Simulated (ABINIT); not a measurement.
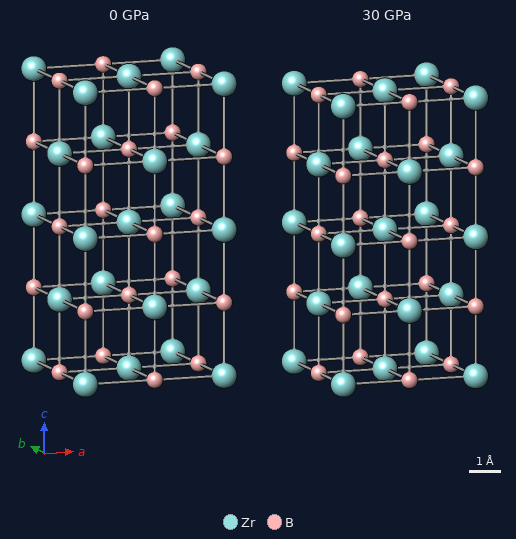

Solid ZrB (set up in Fm-3m), relaxed (cell and atoms) at several target pressures. The picture shows the first and the last member. A ball-and-stick model of the conventional cell (4 times the calculation's cell), repeated 1 × 1 × 2 with one cell outlined, seen slightly off an axis. Lengths and directions refer to the drawn axes.

Computed with ABINIT 10.8.3: PBE, JTH PAW PBE v2.0. Set-up: plane-wave cutoff 462.6 eV; k-point mesh 10 × 10 × 10; occupations fermi-dirac; smearing width 0.05 eV; no spin polarisation.

```json
{"pressure (GPa)": "0", "volume (Å³/atom)": "14.744", "a (Å)": "4.904"}
{"pressure (GPa)": "5", "volume (Å³/atom)": "14.310", "a (Å)": "4.856"}
{"pressure (GPa)": "10", "volume (Å³/atom)": "?", "a (Å)": "?"}
{"pressure (GPa)": "20", "volume (Å³/atom)": "13.302", "a (Å)": "4.739"}
{"pressure (GPa)": "30", "volume (Å³/atom)": "12.780", "a (Å)": "4.676"}
```

> One row is withheld. What does the calculation give there?

Murnaghan's form V = V₀(1 + B′P/B₀)^(−1/B′), with V₀ = 14.744 Å³ from the row at zero pressure, fits the other rows with B₀ = 159 GPa and B′ = 3.71 (largest miss 0.004 Å³). At 10 GPa it gives 14.744 × (1 + 3.71 × 10/159)^(−1/3.71) = 13.934 Å³ per atom. The calculation gives 13.935 Å³/atom (a = 4.813 Å). The estimate is 0.001 Å³/atom too low. From the first member to the last: Zr–Zr 3.468 → 3.306 Å, B–Zr 2.452 → 2.338 Å.

The whole series:

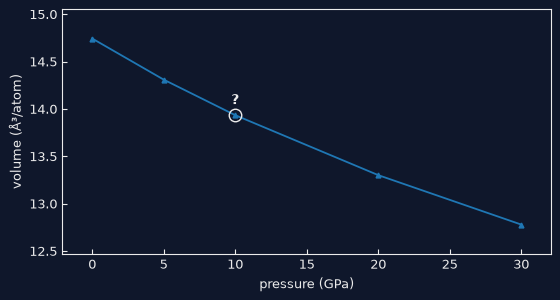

Whether another phase lies lower wasn't checked.

Cost: 5 timed runs behind this (PBE cell relaxation; inputs of 2 atoms) took 21 to 35 s of wall time each (median 28 s), on one thread of Intel Xeon 6975P-C (Granite Rapids). Launch command: `abinit run.abi > log 2>&1`. The hosts were shared, so the times are rough.
